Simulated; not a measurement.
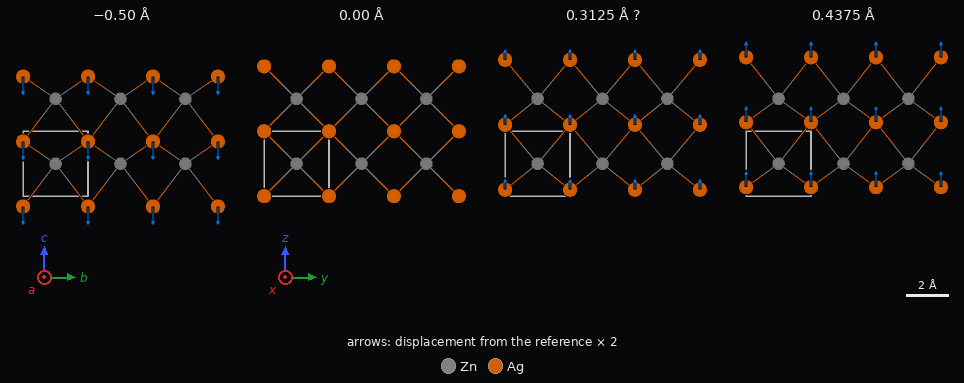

Energy scan for a crystal of ZnAg (Pm-3m), in which the whole Ag sublattice is shifted rigidly, along Cartesian [0 0 1], all else fixed. The picture is a ball-and-stick view of the cell of the calculation, repeated 3 × 3 × 2 with one cell outlined, seen along the a axis. Blue arrows: displacements from the reference.

Level of theory: DFT PBEsol, scalar-relativistic, plane waves, PAW. Set-up: plane-wave cutoff 420 eV; k-point mesh 16 × 16 × 16; occupations gaussian; smearing width 0.15 eV; no spin polarisation. Energies (free energies at the smearing named) are counted from the cell as listed in its source, which wasn't relaxed.

```tsv
displacement (Å)	E − E(ref) (meV/cell)
−0.5000	397
−0.2500	100
0.0000	0
0.0625	6
0.1250	25
0.1875	56
0.3125	?
0.3750	225
0.4375	306
```

**One row is withheld. What is its energy?**

A straight line between the two neighbours gives 169 meV/cell. A cubic through the four nearest rows (0.1250, 0.1875, 0.3750, 0.4375) gives, with Lagrange weights, (−0.2000)(25) + (0.5000)(56) + (1.0000)(225) + (−0.3000)(306) = 156 meV/cell. The calculation gives 157 meV/cell, so the cubic is 1 meV/cell too low and the straight line 12 meV/cell too high, as the curve bends upwards here.

The whole profile:

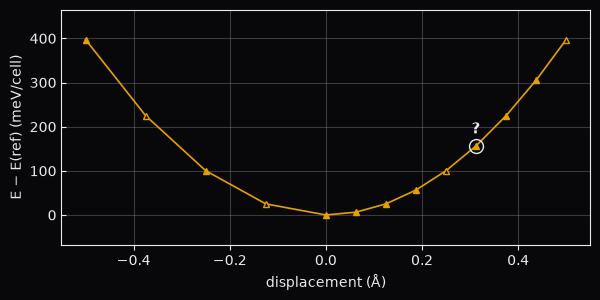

Run times: 9 of the runs behind this (PBEsol single point; inputs of 2 atoms) took 7.4 to 24 s of wall time each (median 23 s), on one thread of Arm Neoverse V2. Launch command: `dft run input.yaml --threads 1 --pin off --max-ram 2560MiB --backend cpu --events-out ev --progress --plain --runs-dir out`. The hosts were shared, and the program was a development build.
